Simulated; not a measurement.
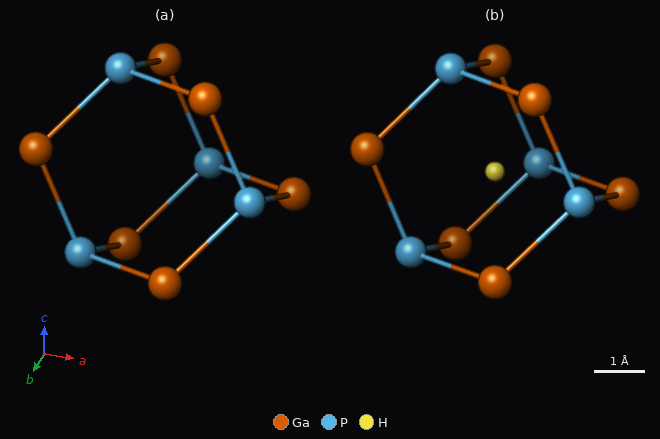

Left: perfect GaP. Right: the same region with one point defect, after relaxing the atoms in a supercell of 16 sites. The picture is a ball-and-stick view of the atoms within 3.3 Å of one point, seen from a free direction.

Method: DFT PBE, scalar-relativistic, plane waves, PAW. Settings: plane-wave cutoff 420 eV; k-point mesh 2 × 2 × 2; occupations gaussian; smearing width 0.01 eV; no spin polarisation. The cell is small and the k-mesh coarse, so the numbers are rough. A uniform background neutralises the charged cell. The axes drawn are those of the host's conventional cell.

> Which defect is it?

An extra hydrogen atom is put between the host's atoms (an interstitial).

The charge state of the cell is −1.

> What does the relaxation do around it?

The H atom starts with 4 P at 2.38 Å, 6 Ga at 2.75 Å around its place and ends with 4 P at 2.37 Å, 6 Ga at 2.72 Å. Of the host's atoms, a gallium atom moves furthest from its site, by 0.03 Å.

Wall-clock times, where recorded: PBE single point (16 atoms), 1.6 s; PBE relaxation (17 atoms), 6.6 s. They ran on 4 threads of Arm Neoverse V1. The times give a sense of scale, and aren't a controlled comparison. The machines were shared, so the times are rough. The program was a development build.
